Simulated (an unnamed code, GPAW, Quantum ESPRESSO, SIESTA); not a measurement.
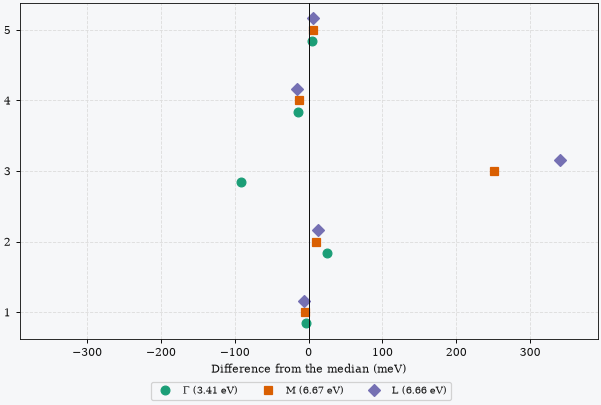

Direct gap at each named k point, for MgO, space group Pm (No. 6), 2 atoms in the cell, atoms moved at random, drawn with an rms of 0.05 Å; a = 2.94 Å, b = 2.94 Å, c = 2.68 Å, α = 90.00°, β = 90.00°, γ = 120.00°. Five runs by four programs used PBE (no spin polarisation, no spin-orbit coupling) on the same cell and 10×10×10 k mesh. The plot shows each result less the median of the plane-wave and all-electron runs, which the legend gives. In reduced coordinates of the cell that was run, M is (0.5, 0, 0) and L is (0.5, 0, 0.5). The smallest gap over all k points computed is less than these values: 3.02 eV in the unnamed code, from the valence top at (0.4, 0.3, 0) in reduced coordinates to the conduction bottom at Γ.

> The programs are the unnamed code, unnamed-code LAPW, GPAW, Quantum ESPRESSO and SIESTA. Which number lies farthest out, and which program is it likely to be?

Number 3, off by +341 meV at L; it is SIESTA (local basis). The numbers: 1 unnamed-code LAPW; 2 GPAW; 3 SIESTA; 4 Quantum ESPRESSO; 5 the unnamed code.

The plane-wave and all-electron programs (unnamed code, GPAW, unnamed-code LAPW and Quantum ESPRESSO) agree within 39 meV at these points; their potentials differ as well, also in the shells treated as valence. SIESTA departs by up to +341 meV (at L).

| program | kind | valence electrons | Γ (eV) | M (eV) | L (eV) |
| --- | --- | --- | --- | --- | --- |
| unnamed-code LAPW | all-electron | – | 3.410 | 6.667 | 6.656 |
| GPAW | plane waves | 16 | 3.439 | 6.683 | 6.675 |
| SIESTA | local basis | 16 | 3.322 | 6.923 | 7.003 |
| Quantum ESPRESSO | plane waves | 8 | 3.400 | 6.659 | 6.647 |
| unnamed code | plane waves | 16 | 3.418 | 6.678 | 6.669 |

Settings. all-electron LAPW, Fermi-Dirac smearing of 0.05 eV (unnamed code). GPAW PAW data sets (gpaw-data 1.2.1), 800 eV cutoff, Fermi-Dirac smearing of 0.05 eV (GPAW). PseudoDojo 0.4 standard (PBE files), DZP (energy shift 0.002 Ry) basis, Fermi-Dirac smearing of 0.05 eV (SIESTA). SSSP 1.3 efficiency PBE, 748 eV cutoff, Fermi-Dirac smearing of 0.05 eV (Quantum ESPRESSO 7.5). Unnamed-code PAW, 420 eV cutoff, Fermi-Dirac smearing of 0.05 eV (unnamed code).

LDA, GGA and most meta-GGA functionals understate gaps. The cell comes from a database of computed structures, and whether it is the stable form of this composition wasn't checked. SIESTA: the basis of atomic orbitals isn't converged, which shifts gaps and empty levels.

Wall-clock times with 2 atoms in the input: PBE single point in the unnamed code (2 runs), 5.3 to 12 s each on 1 to 2 threads. Each time covers all that its run computed. The hosts were shared, and the unnamed code was a development build.
